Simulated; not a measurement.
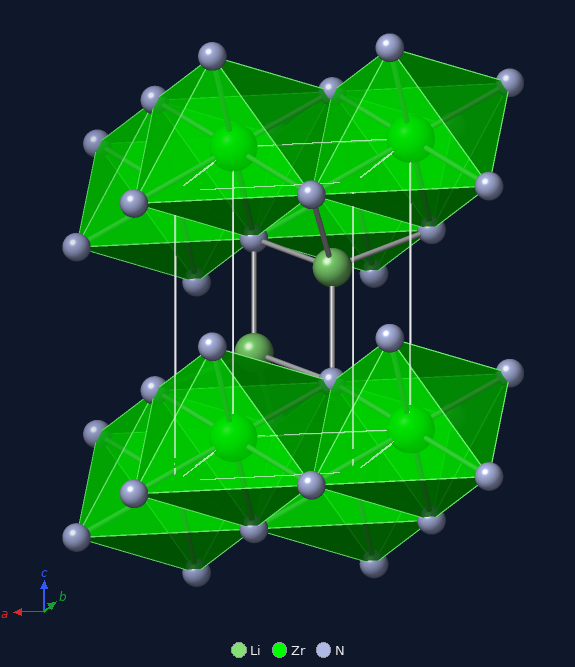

View from a general direction, drawn as a polyhedral model. One simulation cell is framed, with atoms on its boundary repeated. Some neighbours outside the box are added.

Input deck:
```yaml
crystal:
  lattice:
    - [3.2783064705, 0.0, 0.0]
    - [-1.6391532353, 2.9384650688, 0.0]
    - [0.0, 0.0, 5.43381109]
  atoms:
    - { symbol: Li, position: [0.6666666667, 0.3333333333, 0.38357328] }
    - { symbol: Li, position: [0.3333333333, 0.6666666667, 0.61642672] }
    - { symbol: Zr, position: [0.0, 0.0, 0.0] }
    - { symbol: "N", position: [0.6666666667, 0.3333333333, 0.77689523] }
    - { symbol: "N", position: [0.3333333333, 0.6666666667, 0.22310477] }
basis:
  ecutwfc: 420
kpoints:
  mp_grid: { grid: [9, 9, 6] }
hamiltonian:
  xc: lda
scf:
  occupations: { method: gaussian, width: 0.05 }
output:
  forces: true
  stress: true
  eigenvalues: true
```

Method: DFT LDA, scalar-relativistic, plane waves, PAW; a 420 eV plane-wave basis, a 9×9×6 grid in reciprocal space, Gaussian smearing of 0.05 eV, no spin polarisation.

> How large a gap does the method give, if there is one?

A semiconductor at this level, with a gap of 1.64 eV on the k-mesh (the true edges may lie between mesh points, so the gap can be somewhat smaller).

> Give the pressure and its sign.

The computed pressure is -12.4 GPa (stretched: it would shrink). The stress isn't hydrostatic: its largest component is 18.8 GPa in size.

The cell started as a structure listed in the Materials Project. The cell was then strained or its atoms displaced on purpose. A calculation with the program used it as input.

At this level of theory the cell isn't at rest (stretched, at -12 GPa), so its distances can differ from those at equilibrium, the more so the softer the solid.

Timing: the LDA single point behind this (5 atoms in its input) took 4.3 s (wall time) on one thread (processor not recorded). The program was a development build.
